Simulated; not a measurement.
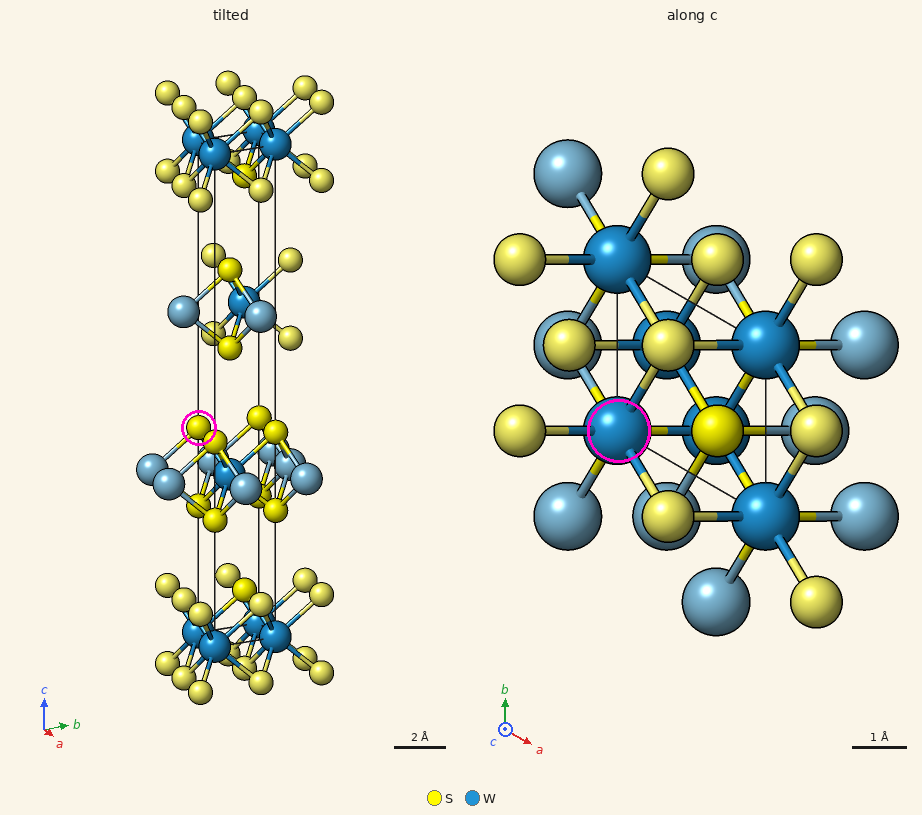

A ball-and-stick rendering, viewed slightly off an axis and along the c axis. The drawn cell (a repeat of the simulation cell) is outlined; an atom on or near a face, edge or corner is repeated at each equivalent position. Bonds that leave the box are completed with the atoms at their other ends, in fainter colours.

Lattice: a = 3.182 Å, b = 3.182 Å, c = 19.644 Å, α = 90.00°, β = 90.00°, γ = 120.00°.

Pairs joined by sticks: S–W up to 3.01 Å (cut-off distances).

**Count the atoms and give the formula.**

WS2. The cell holds 3 W, 6 S, counting shared atoms by their share.

**What is the environment of the ringed atom?**

It is a sulfur atom, bonded to three W in a trigonal pyramidal arrangement at about 2.4 Å.

**What is W bonded to?**

Six S in a trigonal prismatic arrangement at about 2.4 to 2.5 Å. Some metal-metal contacts may not be counted.

**Does the bonding give isolated units, chains, sheets or a framework?**

The contacts within bonding distance build WS2 layers parallel to (001).

Provenance: a structure as deposited in the Crystallography Open Database. The cell was then strained or its atoms displaced on purpose. It was run through an electronic-structure code as a DFT input.

At this level of theory the cell isn't at rest (force components up to 1.8 eV/Å), so its distances can differ from those at equilibrium, the more so the softer the solid.

Run time: the r2SCAN single point behind this (3 atoms in its input) took 1.8 min on one thread of Intel Xeon Platinum 8488C (Sapphire Rapids), with a peak memory of 1.4 GiB. The command was `dft run input.yaml --threads 1 --pin off --max-ram 2560MiB --backend cpu --events-out ev --progress --plain --runs-dir out`. The host was shared, and the program was a development build.
